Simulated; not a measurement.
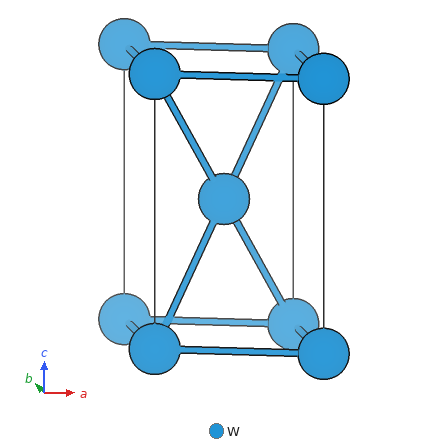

System: W, space group Im-3m (No. 229). The picture shows the cell.

Structure:
```yaml
crystal:
  lattice:
    - [-1.57718, 1.57718, 1.57718]
    - [1.57718, -1.57718, 1.57718]
    - [3.15436, 3.15436, 0.00000]
  atoms:
    - { symbol: W, position: [0.00000, 0.00000, 0.00000] }
    - { symbol: W, position: [0.50000, 0.50000, 0.50000] }
```

Displacement pattern for amplitude 1 (x, y, z for each atom, in the order of the cell):
```tsv
atom	x	y	z
W1	0.71	0.71	0.00
W2	-0.71	-0.71	0.00
```

Method: a normal mode of the cell frozen into a crystal at growing amplitude, by plane-wave density functional theory with PAW datasets, free energies less that of the undisturbed cell, pressure positive in compression; scalar-relativistic. Level: PBEsol, no spin polarisation.

wave cutoff 420 eV; k mesh 24×24×14; occupations Gaussian; smearing width 0.15 eV; k shift (0, 0, 0) (mesh steps); start relaxed.

The points at mode amplitude −0.15, −0.05, 0.1 and 0.2 follow from computed ones by symmetry.

What does the calculation give for the energy change, force along the mode and pressure against mode amplitude? The mode amplitude takes the values −0.200, −0.150, −0.100, −0.050, 0.000, 0.025, 0.050, 0.075, 0.100, 0.125, 0.150, 0.175, 0.200 Å.

The energy rises on both sides of the starting structure, which is therefore the lowest of these points. The energy change is 1301.0 meV/cell at mode amplitude −0.200 Å and 1301.0 meV/cell at 0.200 Å; the lowest computed point is at mode amplitude 0.000 Å (0.0 meV/cell), and no other minimum shows. The force along the mode falls from 12.8 eV/Å at mode amplitude −0.200 Å to −12.8 eV/Å at 0.200 Å, and changes sign near 0.000 Å. The pressure goes from 25.3 GPa at mode amplitude −0.200 Å to 25.3 GPa at 0.200 Å, not monotonically, with a low of −0.1 GPa at 0.000 Å.

```json
{"mode amplitude, largest move (Å)": "-0.200", "energy change (meV/cell)": "1301.0", "force along the mode (eV/Å)": "12.8", "pressure (GPa)": "25.3"}
{"mode amplitude, largest move (Å)": "-0.150", "energy change (meV/cell)": "742.4", "force along the mode (eV/Å)": "9.6", "pressure (GPa)": "14.3"}
{"mode amplitude, largest move (Å)": "-0.100", "energy change (meV/cell)": "335.0", "force along the mode (eV/Å)": "6.6", "pressure (GPa)": "6.3"}
{"mode amplitude, largest move (Å)": "-0.050", "energy change (meV/cell)": "84.5", "force along the mode (eV/Å)": "3.4", "pressure (GPa)": "1.5"}
{"mode amplitude, largest move (Å)": "0.000", "energy change (meV/cell)": "0.0", "force along the mode (eV/Å)": "0.0", "pressure (GPa)": "-0.1"}
{"mode amplitude, largest move (Å)": "0.025", "energy change (meV/cell)": "21.2", "force along the mode (eV/Å)": "-1.7", "pressure (GPa)": "0.3"}
{"mode amplitude, largest move (Å)": "0.050", "energy change (meV/cell)": "84.5", "force along the mode (eV/Å)": "-3.4", "pressure (GPa)": "1.5"}
{"mode amplitude, largest move (Å)": "0.075", "energy change (meV/cell)": "189.4", "force along the mode (eV/Å)": "-5.0", "pressure (GPa)": "3.5"}
{"mode amplitude, largest move (Å)": "0.100", "energy change (meV/cell)": "335.0", "force along the mode (eV/Å)": "-6.6", "pressure (GPa)": "6.3"}
{"mode amplitude, largest move (Å)": "0.125", "energy change (meV/cell)": "520.1", "force along the mode (eV/Å)": "-8.2", "pressure (GPa)": "9.9"}
{"mode amplitude, largest move (Å)": "0.150", "energy change (meV/cell)": "742.4", "force along the mode (eV/Å)": "-9.6", "pressure (GPa)": "14.3"}
{"mode amplitude, largest move (Å)": "0.175", "energy change (meV/cell)": "1001.7", "force along the mode (eV/Å)": "-11.1", "pressure (GPa)": "19.4"}
{"mode amplitude, largest move (Å)": "0.200", "energy change (meV/cell)": "1301.0", "force along the mode (eV/Å)": "-12.8", "pressure (GPa)": "25.3"}
```

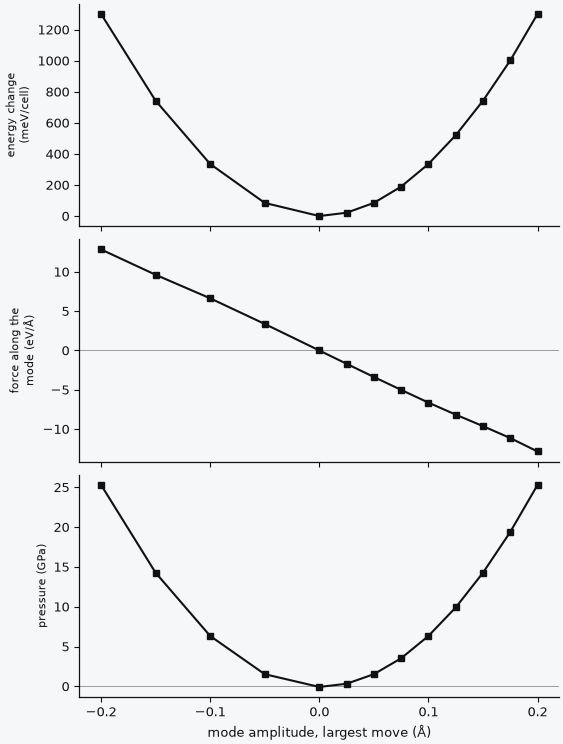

Time and hardware: 9 of the runs behind this (PBEsol single point; inputs of 2 atoms) took 37 to 48 s of wall time each (median 39 s), on 2 threads of Intel Xeon at 2.5 GHz (Skylake/Cascade Lake). Launch command: `dft run input.yaml --threads 2 --pin off --max-ram 5120MiB --backend cpu --events-out ev --progress --plain --runs-dir out`. The hosts were shared, so the times are rough. The program was a development build.
